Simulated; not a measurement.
Ta₂N

The calculation's input:

```
crystal:
  lattice:
    - [3.112861506, 0.0, 0.0]
    - [-1.556430753, 2.6958171426, 0.0]
    - [0.0, 0.0, 4.869841]
  atoms:
    - { symbol: Ta, position: [0.3333333333, 0.6666666667, 0.254711] }
    - { symbol: Ta, position: [0.6666666667, 0.3333333333, 0.745289] }
    - { symbol: "N", position: [0.0, 0.0, 0.0] }
hamiltonian:
  xc: lda
  pseudopotentials: { kind: paw_fr }
magnetization:
  noncollinear: true
  spin_orbit: true
kpoints:
  mp_grid: { grid: [10, 10, 6] }
scf:
  occupations: { method: cold, width: 0.01 }
output:
  forces: true
  stress: true
  eigenvalues: true
  write_density: true
  write_potential: true
  elf: true
  volumetric_format: npy
```

Command:

```sh
dft run input.yaml --threads 2 --pin off --max-ram 5120MiB --backend cpu --events-out ev --progress --plain --runs-dir out
```

Below, planes, directions and counts refer to the conventional cell (a = 3.11 Å, b = 3.11 Å, c = 4.87 Å, α = 90.00°, β = 90.00°, γ = 120.00°).

Space group P-3m1; a cell that goes back to a database of computed crystals (as listed there, or changed since), not necessarily the ambient phase; not relaxed (largest force 0.4 eV/Å); computed pressure about −15 GPa in this cell.

Theory: Kohn-Sham DFT of a periodic cell, LDA, spin-orbit coupling, built-in PAW.

### Predict the valence pseudo-density and electron localisation function between the atoms.

Ta–N (2.18 Å): ρ is about 0.59 e/Å³ halfway; the ELF peaks at about 0.80 in the valence shell of N, 0.6 Å from its nucleus, and drops to about 0.20 between the two atoms: no localised pair shows between them.
Ta–Ta (2.99 Å): ρ is about 0.27 e/Å³ halfway; the ELF is about 0.35 at the midpoint.
Ta–Ta (3.06 Å): the density is about 0.24 e/Å³ at the midpoint; the ELF is about 0.20 at the midpoint; no shared electron pair shows on this line.
The ELF has a maximum of about 0.75 in the space between the atoms, 1.8 Å from four Ta atoms, on no atom or two-centre bond.

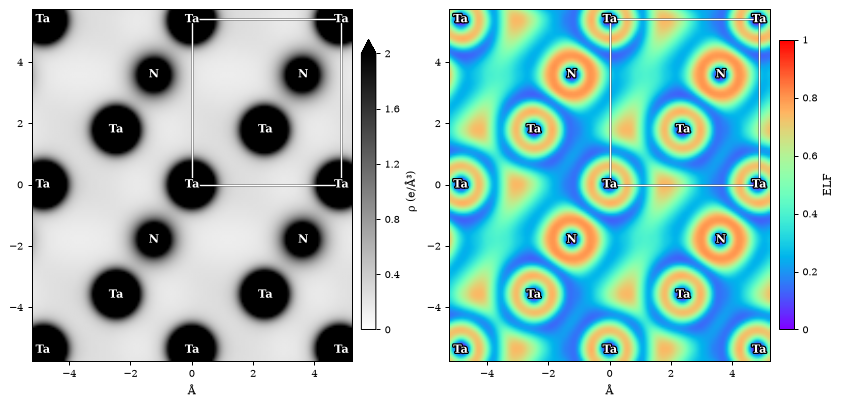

Computed valence pseudo-density and electron localisation function on the (110) plane of the conventional cell, in this order. 

The density is the valence pseudo-density of a PAW calculation; it isn't the true density close to the nuclei.

Timing: the LDA single point with spin-orbit coupling behind this (3 atoms in its input) took 14 s (wall time) on 2 threads of Arm Neoverse V1, with a peak memory of 0.52 GiB. The host was shared, so the time is rough. The program was a development build.
